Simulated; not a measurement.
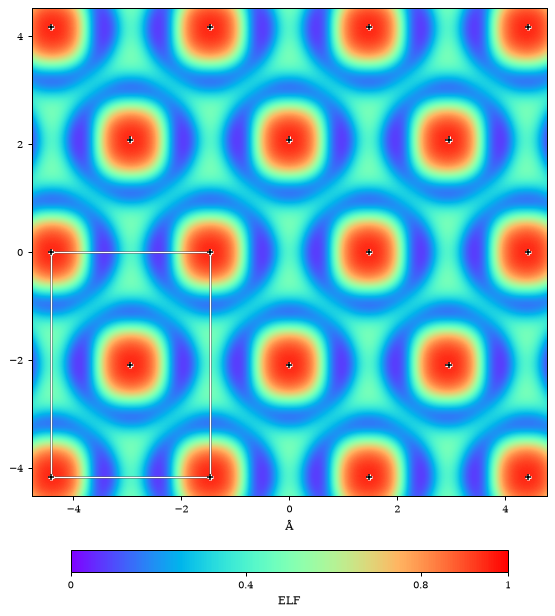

The ELF on a plane through atoms (crosses mark nuclei in the plane).

Level of theory: Kohn-Sham DFT of a periodic cell, r2SCAN, built-in PAW.

Candidates:
A. Cr, a = 2.95 Å, b = 2.95 Å, c = 2.95 Å, α = 90.00°, β = 90.00°, γ = 90.00°. Space group Im-3m; a cell that goes back to a database of computed crystals (as listed there, or changed since), not necessarily the ambient phase; computed pressure about −27 GPa in this cell; the program warned that a starting moment wasn't kept; spin-polarised, but the moments vanished.
B. C, a = 2.47 Å, b = 2.47 Å, c = 24.85 Å, α = 90.00°, β = 90.00°, γ = 120.00°. Space group R-3m; a cell that goes back to a database of computed crystals (as listed there, or changed since), not necessarily the ambient phase; computed pressure about −3 GPa in this cell.
C. Ti₂C, a = 3.02 Å, b = 3.02 Å, c = 14.15 Å, α = 90.00°, β = 90.00°, γ = 120.00°. Space group R-3m; a cell that goes back to a database of computed crystals (as listed there, or changed since), not necessarily the ambient phase; not relaxed (largest force 0.7 eV/Å); computed pressure about 13 GPa in this cell.

Q: Which system is this?

A: Candidate A: Cr on the (110) plane of the conventional cell, which holds Cr. Cr–Cr (2.55 Å): the ELF is about 0.30 at the midpoint.

Cost: 3 timed runs behind this (r2SCAN single point) took 3.6 to 12 s of wall time each, on 1 to 2 threads of various Arm Neoverse and Intel Xeon processors. Launch command of the longest: `dft run input.yaml --threads 1 --pin off --max-ram 3584MiB --backend cpu --events-out ev --progress --plain --runs-dir out`. The hosts were shared, and the program was a development build.
